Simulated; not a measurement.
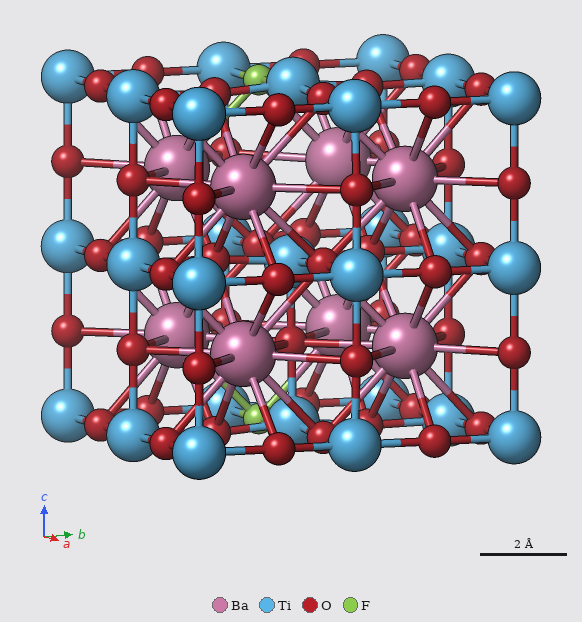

**Figure 1.** The starting structure (ball-and-stick view of the cell of the calculation, seen slightly off an axis). An atom can appear more than once, as a periodic image.

# Nudged elastic band, with input and output: Ba8Ti8O22F (charge −1) (part 1 of 3)

- system: Ba8Ti8O22F (defect cell, 39 atoms in the cell, total charge −1)
- method: DFT PBE, scalar-relativistic, plane waves, PAW, PAW set soft_1, no spin polarisation

The structure derives from an entry of the Crystallography Open Database. It belongs to a series of runs on one base structure; here: band between the two ends.

**Log**
```
Warning: neb: disabling space-group detection — the band's intermediate images generally break the endpoint symmetry, so no spatial operation reduces the k-mesh or symmetrises the density, except that a semilocal band can use its path's symmetry ahead of convergence; time reversal is kept, so that k and −k are solved as one point where they differ and the mesh holds both, and exact exchange and, on two spinor components, a DFT+U term hold to it where the run has them: on two components no moment then forms, and a state that bears one, which a typed moment (crystal.atoms[].spin; refused beside efield: under a hybrid functional) reaches, can lie lower, under hf by electronvolts; crystal.symmetry.detect: false (a key that needs symmetry detection or time reversal refuses this as the deck is read) with time_reversal: false beside it drops time reversal too
Engine: dft, x86_64-unknown-linux-gnu
Pseudopotentials: kind: paw
Pseudopotential: Ba, paw, valence charge 10, recommended cutoff 420 eV (normal), [file]
Pseudopotential: Ti, paw, valence charge 12, recommended cutoff 420 eV (normal), [file]
Pseudopotential: O, paw, valence charge 6, recommended cutoff 420 eV (normal), [file]
Pseudopotential: F, paw, valence charge 7, recommended cutoff 420 eV (normal), [file]
Functional definition: PBE
  parameter kappa = 0.804
  parameter beta = 0.06672455060314922
  exchange = pbe_x(kappa = kappa, mu = beta*pi^2/3)
  correlation = pbe_c(beta = beta)
parallel-image band execution: 3 concurrent image workers
NEB image 0
Crystal: 39 atoms, lattice volume = 514.808 Å³
Basis set: ecut = 420 eV, 10059 PW (Γ), exchange–correlation on 108×108×108 points (8 copies of the dense FFT grid, shifted against one another)
Bands: 197, of which v1, the nominal top of the filled ones, is band 158 counted from 1 (157 counted from 0)
Symmetry: 1 space group operations
k-points: 8
Non-local potential: Ba, projectors of the file, l = 0: 3, l = 1: 2, l = 2: 2, l = 3: 2
Non-local potential: Ti, projectors of the file, l = 0: 3, l = 1: 2, l = 2: 3, l = 3: 1
Non-local potential: O, projectors of the file, l = 0: 2, l = 1: 2, l = 2: 1
Non-local potential: F, projectors of the file, l = 0: 2, l = 1: 2, l = 2: 1
PAW form: soft (Blöchl's): semilocal exchange-correlation on the pseudo side does not see the compensation charge
PAW one-centre angular grid: Ba, 194 points (default); XC on 64 Gauss nodes
PAW one-centre angular grid: Ti, 590 points (default); XC on 64 Gauss nodes
PAW one-centre angular grid: O, 110 points (default); XC on 64 Gauss nodes
PAW one-centre angular grid: F, 110 points (default); XC on 64 Gauss nodes
Initial density: superposition of atomic densities (chi_scale 0.1, normalization cell, long waves kept (reshape's long-wave potential 0.17 eV rms))
Initial wavefunctions: pseudopotential atomic-orbital guess
Functional: x = pbe(κ = 0.804, μ = 0.2195149727645171), c = pbe(β = 0.06672455060314922)
SCF iter   1: F=—  HF=-80950.907903 eV  |F-HF|=—  |Δ(HF+E_count)|=         —  Δρ=1.55e-1  dr2=1.90e2  ethr=3.10e-3  ⟨swp⟩=5.6  Hψ=5875  notcnv=0  defer=77
preconditioner: auto → Kerker (q_TF=auto, 2.515 Å⁻¹)  [metal: Δε(μ)=0.005 eV  Ē_g=11.411 eV  σ=0.020 eV  W_gap=0.06  n_scr=146 (ndim 8)  ℏωp=25.1 eV  f_vac=0.000  D(μ)=19.77/eV (n_scr^D=170)]
SCF iter   2: F=—  HF=-80943.375157 eV  |F-HF|=—  |Δ(HF+E_count)|=    7.53e0  Δρ=7.47e-2  dr2=4.95e1  ethr=3.10e-3  ⟨swp⟩=3.5  Hψ=2929  notcnv=0  defer=203
SCF iter   3: F=—  HF=-80939.770364 eV  |F-HF|=—  |Δ(HF+E_count)|=    3.60e0  Δρ=3.39e-2  dr2=1.61e1  ethr=3.10e-3  ⟨swp⟩=3.1  Hψ=2952  notcnv=0  defer=208
SCF iter   4: F=—  HF=-80937.974285 eV  |F-HF|=—  |Δ(HF+E_count)|=    1.80e0  Δρ=1.85e-2  dr2=6.20e0  ethr=3.10e-3  ⟨swp⟩=3.2  Hψ=2272  notcnv=0  defer=206
SCF iter   5: F=—  HF=-80936.918634 eV  |F-HF|=—  |Δ(HF+E_count)|=    1.06e0  Δρ=9.76e-3  dr2=1.89e0  ethr=1.96e-3  ⟨swp⟩=3.4  Hψ=2503  notcnv=0  defer=209
SCF iter   6: F=—  HF=-80936.478638 eV  |F-HF|=—  |Δ(HF+E_count)|=   4.40e-1  Δρ=4.93e-3  dr2=3.50e-1  ethr=5.98e-4  ⟨swp⟩=3.8  Hψ=2812  notcnv=0  defer=213
SCF iter   7: F=—  HF=-80936.420393 eV  |F-HF|=—  |Δ(HF+E_count)|=   5.82e-2  Δρ=3.59e-3  dr2=1.45e-1  ethr=1.11e-4  ⟨swp⟩=2.2  Hψ=2385  notcnv=0  defer=238
SCF iter   8: F=—  HF=-80936.395483 eV  |F-HF|=—  |Δ(HF+E_count)|=   2.49e-2  Δρ=1.96e-3  dr2=4.59e-2  ethr=4.58e-5  ⟨swp⟩=3.1  Hψ=2401  notcnv=0  defer=238
SCF iter   9: F=—  HF=-80936.386037 eV  |F-HF|=—  |Δ(HF+E_count)|=   9.45e-3  Δρ=9.50e-4  dr2=1.22e-2  ethr=1.45e-5  ⟨swp⟩=2.2  Hψ=2826  notcnv=0  defer=237
SCF iter  10: F=—  HF=-80936.382994 eV  |F-HF|=—  |Δ(HF+E_count)|=   3.04e-3  Δρ=2.24e-4  dr2=5.97e-4  ethr=3.85e-6  ⟨swp⟩=2.4  Hψ=2357  notcnv=0  defer=237
SCF iter  11: F=—  HF=-80936.382909 eV  |F-HF|=—  |Δ(HF+E_count)|=   8.49e-5  Δρ=1.16e-4  dr2=1.44e-4  ethr=1.89e-7  ⟨swp⟩=2.0  Hψ=2744  notcnv=0  defer=237
SCF iter  12: F=—  HF=-80936.382897 eV  |F-HF|=—  |Δ(HF+E_count)|=   1.27e-5  Δρ=4.62e-5  dr2=2.48e-5  ethr=4.54e-8  ⟨swp⟩=2.0  Hψ=2283  notcnv=0  defer=237
SCF iter  13: F=—  HF=-80936.388301 eV  |F-HF|=—  |Δ(HF+E_count)|=   5.40e-3  Δρ=3.23e-5  dr2=4.84e-6  ethr=7.84e-9  ⟨swp⟩=3.0  Hψ=2615  notcnv=0  defer=237
SCF iter  14: F=—  HF=-80936.388301 eV  |F-HF|=—  |Δ(HF+E_count)|=   3.14e-7  Δρ=7.88e-6  dr2=8.69e-7  ethr=1.53e-9  ⟨swp⟩=2.0  Hψ=2252  notcnv=0  defer=237
SCF iter  15: F=—  HF=-80936.388301 eV  |F-HF|=—  |Δ(HF+E_count)|=   1.11e-7  Δρ=4.46e-6  dr2=1.73e-7  ethr=2.75e-10  ⟨swp⟩=2.0  Hψ=2287  notcnv=0  defer=237
SCF iter  16: F=-80936.388301 eV  HF=-80936.388301 eV  |F-HF|=5.12e-8  |Δ(HF+E_count)|=   9.27e-9  Δρ=1.89e-6  dr2=6.28e-8  ethr=3.16e-11  ⟨swp⟩=4.0  Hψ=4428  notcnv=0
SCF 1 converged in 16 iterations: F = -80936.388301 eV  dr2 = 6.28e-8
  greatest PAW one-centre occupation: 0.999 electrons in one spin orbital (limit 2), on the Ti atom at site 16 (counted from 0), in its partial waves of l = 0
NSCF: frozen V_eff on 8 k-points
NEB image 4
SCF iter   1: F=—  HF=-80950.898524 eV  |F-HF|=—  |Δ(HF+E_count)|=         —  Δρ=1.55e-1  dr2=1.90e2  ethr=3.10e-3  ⟨swp⟩=5.6  Hψ=5838  notcnv=0  defer=83
preconditioner: auto → Kerker (q_TF=auto, 2.515 Å⁻¹)  [metal: Δε(μ)=0.006 eV  Ē_g=11.411 eV  σ=0.020 eV  W_gap=0.07  n_scr=146 (ndim 8)  ℏωp=25.1 eV  f_vac=0.000  D(μ)=19.63/eV (n_scr^D=170)]
SCF iter   2: F=—  HF=-80943.385297 eV  |F-HF|=—  |Δ(HF+E_count)|=    7.51e0  Δρ=7.48e-2  dr2=4.96e1  ethr=3.10e-3  ⟨swp⟩=3.5  Hψ=2918  notcnv=0  defer=203
SCF iter   3: F=—  HF=-80939.776771 eV  |F-HF|=—  |Δ(HF+E_count)|=    3.61e0  Δρ=3.40e-2  dr2=1.62e1  ethr=3.10e-3  ⟨swp⟩=3.2  Hψ=2964  notcnv=0  defer=208
SCF iter   4: F=—  HF=-80937.969779 eV  |F-HF|=—  |Δ(HF+E_count)|=    1.81e0  Δρ=1.85e-2  dr2=6.18e0  ethr=3.10e-3  ⟨swp⟩=3.2  Hψ=2273  notcnv=0  defer=206
SCF iter   5: F=—  HF=-80936.912480 eV  |F-HF|=—  |Δ(HF+E_count)|=    1.06e0  Δρ=9.66e-3  dr2=1.87e0  ethr=1.96e-3  ⟨swp⟩=3.4  Hψ=2504  notcnv=0  defer=209
SCF iter   6: F=—  HF=-80936.478058 eV  |F-HF|=—  |Δ(HF+E_count)|=   4.34e-1  Δρ=4.94e-3  dr2=3.48e-1  ethr=5.91e-4  ⟨swp⟩=3.8  Hψ=2555  notcnv=0  defer=213
[...]
NSCF: frozen V_eff on 8 k-points
NEB end point (image 0): max|allowed force component| = 2.945e-2 eV/Å (the criterion of neb.relax_end_points is 1.000e-2)
NEB end point (image 4): max|allowed force component| = 1.478e-2 eV/Å (the criterion of neb.relax_end_points is 1.000e-2)
NEB image 1
Initial density: superposition of atomic densities (chi_scale 0.1, normalization cell, long waves kept (reshape's long-wave potential 0.14 eV rms))
preconditioner: auto → Kerker (q_TF=auto, 2.515 Å⁻¹)  [metal: Δε(μ)=0.015 eV  Ē_g=11.447 eV  σ=0.020 eV  W_gap=0.19  n_scr=146 (ndim 8)  ℏωp=25.1 eV  f_vac=0.000  D(μ)=22.91/eV (n_scr^D=202)]
  greatest PAW one-centre occupation: 0.999 electrons in one spin orbital (limit 2), on the Ti atom at site 31 (counted from 0), in its partial waves of l = 1
NEB image 2
Initial density: superposition of atomic densities (chi_scale 0.1, normalization cell, long waves kept (reshape's long-wave potential 0.13 eV rms))
preconditioner: auto → Kerker (q_TF=auto, 2.515 Å⁻¹)  [metal: Δε(μ)=0.006 eV  Ē_g=11.479 eV  σ=0.020 eV  W_gap=0.08  n_scr=146 (ndim 8)  ℏωp=25.1 eV  f_vac=0.000  D(μ)=32.40/eV (n_scr^D=340)]
  greatest PAW one-centre occupation: 1.000 electrons in one spin orbital (limit 2), on the Ti atom at site 31 (counted from 0), in its partial waves of l = 1
NEB image 3
preconditioner: auto → Kerker (q_TF=auto, 2.515 Å⁻¹)  [metal: Δε(μ)=0.014 eV  Ē_g=11.446 eV  σ=0.020 eV  W_gap=0.18  n_scr=146 (ndim 8)  ℏωp=25.1 eV  f_vac=0.000  D(μ)=23.28/eV (n_scr^D=202)]
NEB iter   1: max|band force component| = 8.750e0 eV/Å  barrier→ = 3.2768 eV  barrier← = 3.2770 eV  Δτ_max = 0.2000 Å  (77 SCF iters)
NEB image 1
Initial density: handed on by an earlier stage of this run
Initial wavefunctions: those handed on with the density
preconditioner: auto → Kerker (q_TF=auto, 2.515 Å⁻¹)  [metal: Δε(μ)=0.003 eV  Ē_g=11.153 eV  σ=0.020 eV  W_gap=0.03  n_scr=146 (ndim 8)  ℏωp=25.1 eV  f_vac=0.002  D(μ)=18.88/eV (n_scr^D=146)]
  greatest PAW one-centre occupation: 0.999 electrons in one spin orbital (limit 2), on the Ti atom at site 31 (counted from 0), in its partial waves of l = 0
NEB image 2
preconditioner: auto → Kerker (q_TF=auto, 2.515 Å⁻¹)  [metal: Δε(μ)=0.011 eV  Ē_g=11.069 eV  σ=0.020 eV  W_gap=0.14  n_scr=146 (ndim 8)  ℏωp=25.0 eV  f_vac=0.002  D(μ)=12.30/eV (n_scr^D=80)]
preconditioner: auto → Resta (q_TF=auto, 2.515 Å⁻¹)  ε∞=6.1  [insulator: Δε(μ)=0.047 eV  Ē_g=11.080 eV  σ=0.020 eV  W_gap=0.51  n_scr=146 (ndim 8)  ℏωp=25.0 eV  f_vac=0.001  D(μ)=15.92/eV (n_scr^D=122)  ε∞_Penn≈6.1]
NEB image 3
preconditioner: auto → Kerker (q_TF=auto, 2.515 Å⁻¹)  [metal: Δε(μ)=0.014 eV  Ē_g=11.148 eV  σ=0.020 eV  W_gap=0.17  n_scr=146 (ndim 8)  ℏωp=25.1 eV  f_vac=0.002  D(μ)=19.28/eV (n_scr^D=170)]
NEB iter   2: max|band force component| = 3.810e0 eV/Å  barrier→ = 2.4014 eV  barrier← = 2.4016 eV  Δτ_max = 0.1318 Å  (39 SCF iters)
[... from here on the SCF iterations and repeated set-up lines of each step are left out, up to the last step ...]
NEB image 1
NEB image 2
NEB image 3
NEB iter   3: max|band force component| = 2.056e0 eV/Å  barrier→ = 1.5664 eV  barrier← = 1.5666 eV  Δτ_max = 0.0336 Å  (30 SCF iters)
NEB image 1
NEB image 2
NEB image 3
NEB iter   4: max|band force component| = 9.431e-1 eV/Å  barrier→ = 1.4169 eV  barrier← = 1.4171 eV  Δτ_max = 0.0298 Å  (24 SCF iters)
NEB image 1
NEB image 2
NEB image 3
NEB iter   5: max|band force component| = 2.370e-1 eV/Å  barrier→ = 1.3647 eV  barrier← = 1.3649 eV  CI = image 2  Δτ_max = 0.0130 Å  (24 SCF iters)
NEB image 1
NEB image 2
NEB image 3
NEB iter   6: max|band force component| = 8.639e-2 eV/Å  barrier→ = 1.3550 eV  barrier← = 1.3552 eV  CI = image 2  Δτ_max = 0.0055 Å  (20 SCF iters)
NEB image 1
preconditioner: auto → Resta (q_TF=auto, 2.515 Å⁻¹)  ε∞=6.2  [insulator: Δε(μ)=0.213 eV  Ē_g=10.984 eV  σ=0.020 eV  W_gap=0.99  n_scr=146 (ndim 8)  ℏωp=25.0 eV  f_vac=0.000  D(μ)=0.26/eV (n_scr^D=0)  ε∞_Penn≈6.2]
NEB image 2
preconditioner: auto → Kerker (q_TF=auto, 2.515 Å⁻¹)  [metal: Δε(μ)=0.032 eV  Ē_g=11.065 eV  σ=0.020 eV  W_gap=0.37  n_scr=146 (ndim 8)  ℏωp=25.0 eV  f_vac=0.007  D(μ)=18.52/eV (n_scr^D=146)]
NEB image 3
NEB image 1
NSCF: frozen V_eff on 8 k-points
NEB image 3
NSCF: frozen V_eff on 8 k-points
NEB image 2
NSCF: frozen V_eff on 8 k-points
the band table was solved once a step of the walk had ended and its energy, with any forces and stress, was formed, with the checks that follow a solve (5473 applications of the Hamiltonian). They found nothing against the state; the energy, forces and stress were not computed again (output.eigenvalues in the input reference)
NEB image 2, as the band closes
preconditioner: auto → Kerker (q_TF=auto, 2.515 Å⁻¹)  [metal: Δε(μ)=0.031 eV  Ē_g=11.066 eV  σ=0.020 eV  W_gap=0.37  n_scr=146 (ndim 8)  ℏωp=25.0 eV  f_vac=0.008  D(μ)=18.57/eV (n_scr^D=146)]
NEB point 1 about image 2
preconditioner: auto → Kerker (q_TF=auto, 2.515 Å⁻¹)  [metal: Δε(μ)=0.007 eV  Ē_g=11.066 eV  σ=0.020 eV  W_gap=0.09  n_scr=146 (ndim 8)  ℏωp=25.0 eV  f_vac=0.007  D(μ)=18.65/eV (n_scr^D=146)]
NEB point 2 about image 2
preconditioner: auto → Kerker (q_TF=auto, 2.515 Å⁻¹)  [metal: Δε(μ)=0.007 eV  Ē_g=11.066 eV  σ=0.020 eV  W_gap=0.09  n_scr=146 (ndim 8)  ℏωp=25.0 eV  f_vac=0.007  D(μ)=18.61/eV (n_scr^D=146)]
NEB point 3 about image 2
preconditioner: auto → Kerker (q_TF=auto, 2.515 Å⁻¹)  [metal: Δε(μ)=0.022 eV  Ē_g=11.063 eV  σ=0.020 eV  W_gap=0.25  n_scr=146 (ndim 8)  ℏωp=25.0 eV  f_vac=0.008  D(μ)=18.48/eV (n_scr^D=146)]
NEB point 4 about image 2
preconditioner: auto → Kerker (q_TF=auto, 2.515 Å⁻¹)  [metal: Δε(μ)=0.012 eV  Ē_g=11.058 eV  σ=0.020 eV  W_gap=0.15  n_scr=146 (ndim 8)  ℏωp=25.0 eV  f_vac=0.007  D(μ)=20.79/eV (n_scr^D=170)]
NEB point 5 about image 2
preconditioner: auto → Kerker (q_TF=auto, 2.515 Å⁻¹)  [metal: Δε(μ)=0.038 eV  Ē_g=11.067 eV  σ=0.020 eV  W_gap=0.43  n_scr=146 (ndim 8)  ℏωp=25.0 eV  f_vac=0.008  D(μ)=15.86/eV (n_scr^D=122)]
NEB point 6 about image 2
preconditioner: auto → Kerker (q_TF=auto, 2.515 Å⁻¹)  [metal: Δε(μ)=0.017 eV  Ē_g=11.057 eV  σ=0.020 eV  W_gap=0.20  n_scr=146 (ndim 8)  ℏωp=25.0 eV  f_vac=0.008  D(μ)=19.28/eV (n_scr^D=170)]
NEB point 7 about image 2
preconditioner: auto → Kerker (q_TF=auto, 2.515 Å⁻¹)  [metal: Δε(μ)=0.006 eV  Ē_g=11.058 eV  σ=0.020 eV  W_gap=0.07  n_scr=146 (ndim 8)  ℏωp=25.0 eV  f_vac=0.007  D(μ)=17.67/eV (n_scr^D=146)]
NEB point 8 about image 2
preconditioner: auto → Kerker (q_TF=auto, 2.515 Å⁻¹)  [metal: Δε(μ)=0.044 eV  Ē_g=11.058 eV  σ=0.020 eV  W_gap=0.45  n_scr=146 (ndim 8)  ℏωp=25.0 eV  f_vac=0.007  D(μ)=14.07/eV (n_scr^D=92)]
NEB point 9 about image 2
preconditioner: auto → Kerker (q_TF=auto, 2.515 Å⁻¹)  [metal: Δε(μ)=0.007 eV  Ē_g=11.062 eV  σ=0.020 eV  W_gap=0.08  n_scr=146 (ndim 8)  ℏωp=25.0 eV  f_vac=0.008  D(μ)=13.14/eV (n_scr^D=80)]
NEB point 10 about image 2
preconditioner: auto → Kerker (q_TF=auto, 2.515 Å⁻¹)  [metal: Δε(μ)=0.030 eV  Ē_g=11.055 eV  σ=0.020 eV  W_gap=0.33  n_scr=146 (ndim 8)  ℏωp=25.0 eV  f_vac=0.008  D(μ)=13.06/eV (n_scr^D=80)]
NEB point 11 about image 2
preconditioner: auto → Kerker (q_TF=auto, 2.515 Å⁻¹)  [metal: Δε(μ)=0.030 eV  Ē_g=11.064 eV  σ=0.020 eV  W_gap=0.34  n_scr=146 (ndim 8)  ℏωp=25.0 eV  f_vac=0.008  D(μ)=12.48/eV (n_scr^D=80)]
NEB point 12 about image 2
preconditioner: auto → Kerker (q_TF=auto, 2.515 Å⁻¹)  [metal: Δε(μ)=0.016 eV  Ē_g=11.060 eV  σ=0.020 eV  W_gap=0.19  n_scr=146 (ndim 8)  ℏωp=25.0 eV  f_vac=0.008  D(μ)=14.02/eV (n_scr^D=92)]
NEB point 13 about image 2
preconditioner: auto → Kerker (q_TF=auto, 2.515 Å⁻¹)  [metal: Δε(μ)=0.034 eV  Ē_g=11.059 eV  σ=0.020 eV  W_gap=0.40  n_scr=146 (ndim 8)  ℏωp=25.0 eV  f_vac=0.007  D(μ)=13.08/eV (n_scr^D=80)]
NEB point 14 about image 2
preconditioner: auto → Kerker (q_TF=auto, 2.515 Å⁻¹)  [metal: Δε(μ)=0.042 eV  Ē_g=11.069 eV  σ=0.020 eV  W_gap=0.48  n_scr=146 (ndim 8)  ℏωp=25.0 eV  f_vac=0.008  D(μ)=8.21/eV (n_scr^D=32)]
NEB point 15 about image 2
preconditioner: auto → Kerker (q_TF=auto, 2.515 Å⁻¹)  [metal: Δε(μ)=0.008 eV  Ē_g=11.056 eV  σ=0.020 eV  W_gap=0.10  n_scr=146 (ndim 8)  ℏωp=25.0 eV  f_vac=0.007  D(μ)=15.03/eV (n_scr^D=92)]
NEB point 16 about image 2
preconditioner: auto → Kerker (q_TF=auto, 2.515 Å⁻¹)  [metal: Δε(μ)=0.009 eV  Ē_g=11.059 eV  σ=0.020 eV  W_gap=0.12  n_scr=146 (ndim 8)  ℏωp=25.0 eV  f_vac=0.008  D(μ)=18.62/eV (n_scr^D=146)]
NEB point 17 about image 2
preconditioner: auto → Kerker (q_TF=auto, 2.515 Å⁻¹)  [metal: Δε(μ)=0.005 eV  Ē_g=11.066 eV  σ=0.020 eV  W_gap=0.06  n_scr=146 (ndim 8)  ℏωp=25.0 eV  f_vac=0.008  D(μ)=18.07/eV (n_scr^D=146)]
NEB point 18 about image 2
preconditioner: auto → Kerker (q_TF=auto, 2.515 Å⁻¹)  [metal: Δε(μ)=0.037 eV  Ē_g=11.066 eV  σ=0.020 eV  W_gap=0.42  n_scr=146 (ndim 8)  ℏωp=25.0 eV  f_vac=0.007  D(μ)=16.92/eV (n_scr^D=122)]
NEB point 19 about image 2
preconditioner: auto → Kerker (q_TF=auto, 2.515 Å⁻¹)  [metal: Δε(μ)=0.033 eV  Ē_g=11.065 eV  σ=0.020 eV  W_gap=0.38  n_scr=146 (ndim 8)  ℏωp=25.0 eV  f_vac=0.008  D(μ)=14.27/eV (n_scr^D=92)]
NEB point 20 about image 2
preconditioner: auto → Kerker (q_TF=auto, 2.515 Å⁻¹)  [metal: Δε(μ)=0.033 eV  Ē_g=11.067 eV  σ=0.020 eV  W_gap=0.34  n_scr=146 (ndim 8)  ℏωp=25.0 eV  f_vac=0.007  D(μ)=12.42/eV (n_scr^D=80)]
NEB point between images 0 and 1
preconditioner: auto → Resta (q_TF=auto, 2.515 Å⁻¹)  ε∞=6.2  [insulator: Δε(μ)=0.081 eV  Ē_g=10.978 eV  σ=0.020 eV  W_gap=0.50  n_scr=146 (ndim 8)  ℏωp=25.0 eV  f_vac=0.000  D(μ)=9.32/eV (n_scr^D=56)  ε∞_Penn≈6.2]
NEB point between images 1 and 2
preconditioner: auto → Resta (q_TF=auto, 2.515 Å⁻¹)  ε∞=6.1  [insulator: Δε(μ)=0.144 eV  Ē_g=11.106 eV  σ=0.020 eV  W_gap=0.95  n_scr=146 (ndim 8)  ℏωp=25.1 eV  f_vac=0.001  D(μ)=1.10/eV (n_scr^D=0)  ε∞_Penn≈6.1]
preconditioner: auto → Kerker (q_TF=auto, 2.515 Å⁻¹)  [metal: Δε(μ)=0.018 eV  Ē_g=11.013 eV  σ=0.020 eV  W_gap=0.22  n_scr=146 (ndim 8)  ℏωp=25.0 eV  f_vac=0.002  D(μ)=19.74/eV (n_scr^D=170)]
NEB point between images 2 and 3
preconditioner: auto → Kerker (q_TF=auto, 2.515 Å⁻¹)  [metal: Δε(μ)=0.040 eV  Ē_g=11.029 eV  σ=0.020 eV  W_gap=0.46  n_scr=146 (ndim 8)  ℏωp=25.0 eV  f_vac=0.006  D(μ)=8.05/eV (n_scr^D=32)]
preconditioner: auto → Resta (q_TF=auto, 2.515 Å⁻¹)  ε∞=6.2  [insulator: Δε(μ)=0.123 eV  Ē_g=11.014 eV  σ=0.020 eV  W_gap=0.91  n_scr=146 (ndim 8)  ℏωp=25.0 eV  f_vac=0.004  D(μ)=1.90/eV (n_scr^D=6)  ε∞_Penn≈6.2]
NEB point between images 3 and 4
preconditioner: auto → Resta (q_TF=auto, 2.515 Å⁻¹)  ε∞=6.2  [insulator: Δε(μ)=0.081 eV  Ē_g=10.978 eV  σ=0.020 eV  W_gap=0.50  n_scr=146 (ndim 8)  ℏωp=25.0 eV  f_vac=0.000  D(μ)=9.33/eV (n_scr^D=56)  ε∞_Penn≈6.2]
NEB point between images 1 and 2
preconditioner: auto → Kerker (q_TF=auto, 2.515 Å⁻¹)  [metal: Δε(μ)=0.023 eV  Ē_g=10.976 eV  σ=0.020 eV  W_gap=0.27  n_scr=146 (ndim 8)  ℏωp=25.0 eV  f_vac=0.001  D(μ)=16.24/eV (n_scr^D=122)]
NEB point between images 1 and 2
preconditioner: auto → Resta (q_TF=auto, 2.515 Å⁻¹)  ε∞=6.1  [insulator: Δε(μ)=0.102 eV  Ē_g=11.088 eV  σ=0.020 eV  W_gap=0.85  n_scr=146 (ndim 8)  ℏωp=25.1 eV  f_vac=0.002  D(μ)=2.58/eV (n_scr^D=6)  ε∞_Penn≈6.1]
preconditioner: auto → Kerker (q_TF=auto, 2.515 Å⁻¹)  [metal: Δε(μ)=0.034 eV  Ē_g=11.004 eV  σ=0.020 eV  W_gap=0.40  n_scr=146 (ndim 8)  ℏωp=25.0 eV  f_vac=0.002  D(μ)=10.02/eV (n_scr^D=56)]
NEB point between images 2 and 3
preconditioner: auto → Kerker (q_TF=auto, 2.515 Å⁻¹)  [metal: Δε(μ)=0.014 eV  Ē_g=11.047 eV  σ=0.020 eV  W_gap=0.17  n_scr=146 (ndim 8)  ℏωp=25.0 eV  f_vac=0.007  D(μ)=11.93/eV (n_scr^D=80)]
NEB point between images 2 and 3
preconditioner: auto → Kerker (q_TF=auto, 2.515 Å⁻¹)  [metal: Δε(μ)=0.027 eV  Ē_g=11.143 eV  σ=0.020 eV  W_gap=0.31  n_scr=146 (ndim 8)  ℏωp=25.1 eV  f_vac=0.005  D(μ)=8.57/eV (n_scr^D=32)]
preconditioner: auto → Resta (q_TF=auto, 2.515 Å⁻¹)  ε∞=6.2  [insulator: Δε(μ)=0.074 eV  Ē_g=10.952 eV  σ=0.020 eV  W_gap=0.52  n_scr=146 (ndim 8)  ℏωp=25.0 eV  f_vac=0.001  D(μ)=10.08/eV (n_scr^D=56)  ε∞_Penn≈6.2]
NEB iter   7: max|band force component| = 4.469e-2 eV/Å  barrier→ = 1.3525 eV  barrier← = 1.3527 eV  CI = image 2  CI's point: of a kind that is not told: the force calls were inconclusive, a negative curvature could not be distinguished from the path's own, the only one lies far off the path, or fixed occupations may fill a level only in part  Δτ_max = 0.0000 Å  (372 SCF iters)
```

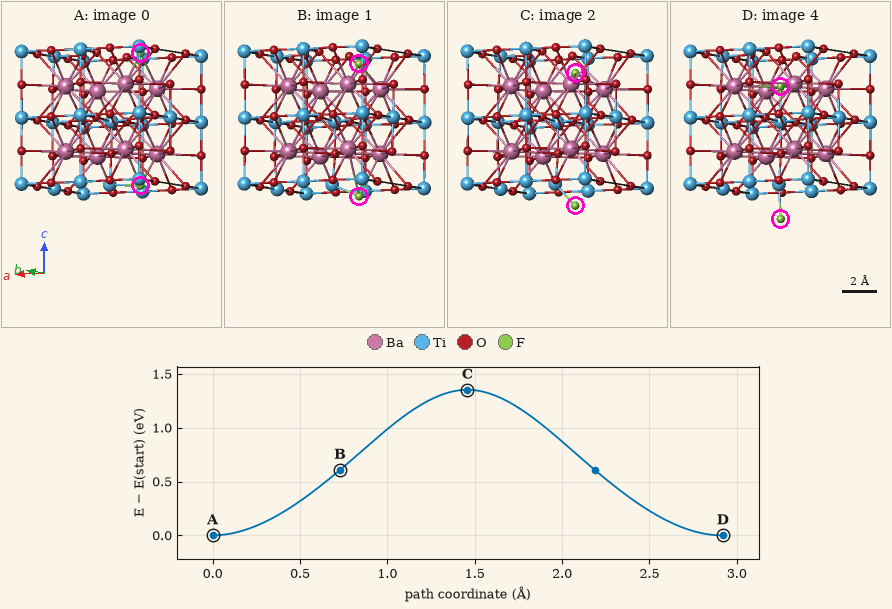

**Figure 2.** Images of the last band (counted from 0; ball-and-stick, simulation cell, seen at an oblique angle), with the moving atom and its periodic copies ringed, above the energy along the path; the line is a cubic interpolation that uses the forces. The highest image is number 2, 1.352 eV above the start and 1.353 eV above the end (the climbing image); start and end have the same energy. The path is 2.92 Å long, and F13 moves most (2.75 Å). The band converged in 7 iterations.

The PBE path search behind this (39 atoms in its input) took 14 min of wall time on 4 threads of AMD EPYC 7R43 (Zen 3), with a peak memory of 4.2 GiB. Command: `dft run input.yaml --threads 4 --pin off --max-ram 10240MiB --backend cpu --events-out ev --progress --plain --runs-dir out`. The host was shared, so the time is rough. The program was a development build.
